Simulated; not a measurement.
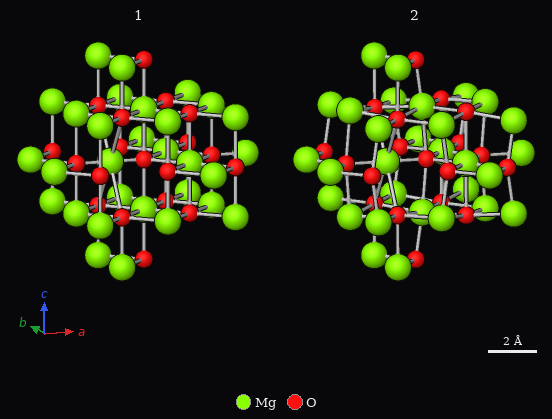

Two geometries of a defect cell of composition Mg7O8 (started half-way along a vacancy jump, in the symmetry of that start), drawn at one scale. One is the start of a relaxation, the other its converged end. The picture is a ball-and-stick view of the atoms within 5.0 Å of the atom that moves most (axes of the conventional cell (2 times the calculation's cell)), seen slightly off an axis. Lengths and directions refer to the drawn axes.

The calculation used DFT PBE, scalar-relativistic, plane waves, PAW. Set-up: plane-wave cutoff 420 eV; k-point mesh 4 × 4 × 4; occupations gaussian; smearing width 0.05 eV; no spin polarisation; atoms relaxed in a fixed cell; force threshold 0.02 eV/Å; at most 60 steps.

Which of the two is the end point?

Structure 2 is the relaxed one. The largest moves, 0.29 Å, are those of O atoms. By element the largest moves are O 0.29 Å, Mg 0.17 Å. The lattice vectors keep their values. Some distances before and after: Mg–O 1.504 → 1.790 Å, Mg–Mg 3.008 → 2.807 Å, Mg–O 2.127 → 1.939 Å, Mg–Mg 2.605 → 2.776 Å. Among the angles between lasting bonds that change: Mg–O–Mg 180.0° → 163.5°, Mg–O–Mg 90.0° → 102.1°, O–Mg–O 90.0° → 77.9°. After 4 accepted moves (5 points after the start) the energy has fallen by 4.322 eV per cell of the calculation. Largest force component: 10 eV/Å at the start, 0.017 eV/Å at the end. 1 step only repeated the SCF at the same geometry. Cost: 21 s on 4 threads of Arm Neoverse V2 (shared host), peak memory 0.64 GiB.

Limits of the set-up: the periodic images lie only 6.0 Å apart, so the values are limited by the cell's size.
